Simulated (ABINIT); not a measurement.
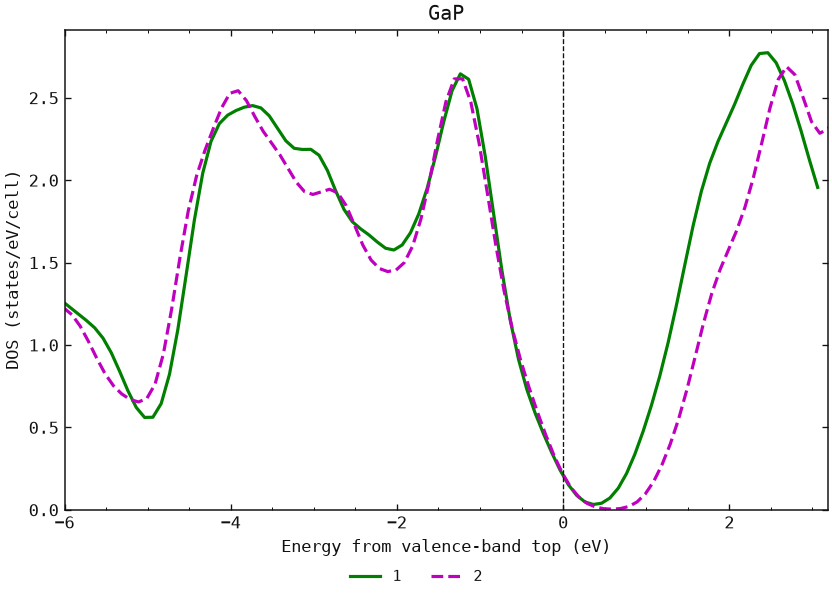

Total densities of states of GaP, space group R-3m, 4 atoms in the primitive cell (a = 3.886 Å, c = 19.292 Å (hexagonal axes)), by two methods on the same cell. The DOS curves are built from the levels of the k mesh with Gaussians 0.55 eV wide, which also blur the band edges; ripples of that width can come from the mesh. Each is counted from its own valence-band top.

> Which curve is which? The methods: LDA, r2SCAN.

1 is LDA; 2 is r2SCAN. LDA gives a gap of 0.71 eV and r2SCAN gives a gap of 1.21 eV.

Settings. LDA: JTH PAW LDA v2.0, no spin polarisation, no spin-orbit coupling, 8×8×8 k mesh, 544 eV cutoff, Fermi-Dirac smearing of 0.05 eV (ABINIT 10.8.3 (patched build)). r2SCAN: JTH PAW PBE v2.0, no spin polarisation, no spin-orbit coupling, 7×7×7 k mesh, 653 eV cutoff, Fermi-Dirac smearing of 0.05 eV (ABINIT 10.8.3 (patched build)).

Gaps are the smallest over all k points computed. The cell is at −5 GPa in LDA and −3 GPa in r2SCAN. LDA, GGA and most meta-GGA functionals understate gaps. The usual form of GaP is zincblende. r2SCAN: the PAW data sets were made with another functional.

Wall time of the runs with 4 atoms in the input: LDA band structure, 5.1 min on one thread of Arm Neoverse V2; r2SCAN band structure, 21 min on one thread of Arm Neoverse V1. Launch command: `abinit run.abi > log 2>&1`. Each time covers all that its run computed. The hosts were shared, so the times are rough.
